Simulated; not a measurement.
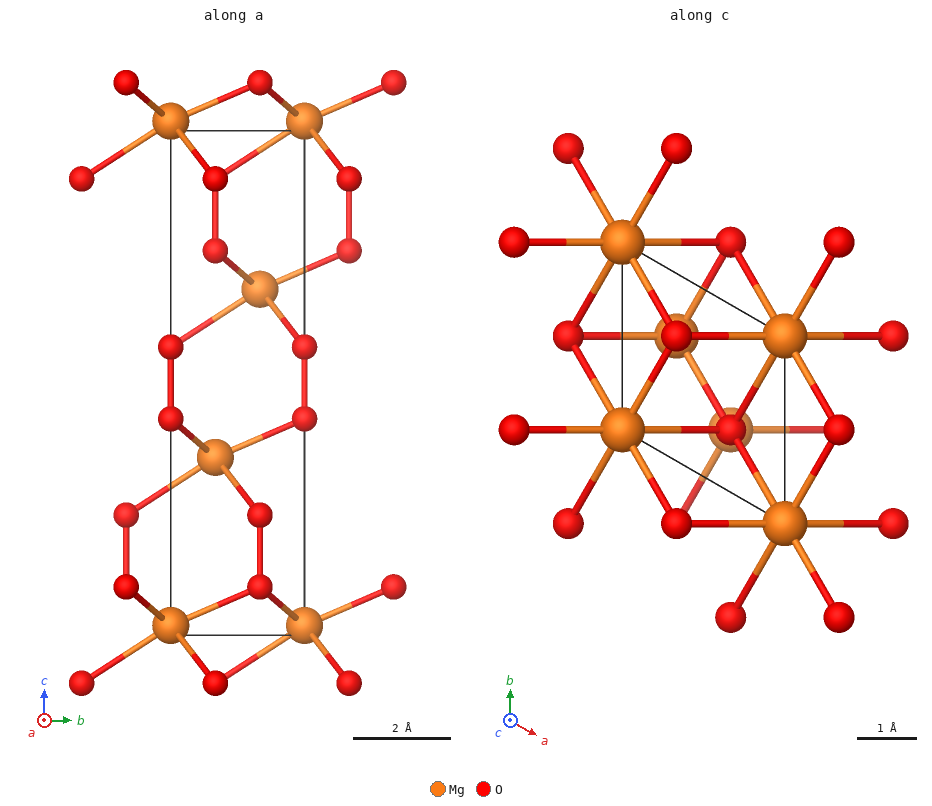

This ball-and-stick model is shown along the a axis and along the c axis. The conventional unit cell is outlined; an atom on or near a face, edge or corner is repeated at each equivalent position. A few atoms beyond the faces are included.

MgO2, space group R3m (No. 160), a = 3.21 Å, b = 3.21 Å, c = 10.48 Å, α = 90.00°, β = 90.00°, γ = 120.00°.

Computational set-up: unnamed code, DFT r2SCAN, scalar-relativistic, plane waves, PAW, a kinetic-energy cutoff of 500 eV, k-points about 0.19 Å⁻¹ apart, Gaussian smearing of 0.05 eV, no spin polarisation.

### What is the electronic character?

A semiconductor at this level, with a gap of 2.91 eV on the k-mesh (the true edges may lie between mesh points, so the gap can be somewhat smaller).

### State the hydrostatic pressure.

The computed pressure is -3.8 GPa (stretched: it would shrink). The stress isn't hydrostatic: its largest component is 6.5 GPa in size.

The starting point was a structure listed in the Materials Project. The cell was then strained or its atoms displaced on purpose. A calculation with the program used it as input.

At this level of theory the run's own cell isn't at rest (forces up to 1.2 eV/Å), so its distances can differ from those at equilibrium, the more so the softer the solid.

Run time: the r2SCAN single point behind this (3 atoms in its input) needed 31 s (wall time) on one thread of Intel Xeon at 2.5 GHz (Skylake/Cascade Lake), with a peak memory of 0.54 GiB. Launch command: `dft run input.yaml --threads 1 --pin off --max-ram 2560MiB --backend cpu --events-out ev --progress --plain --runs-dir out`. The host was shared with other jobs. The program was a development build.
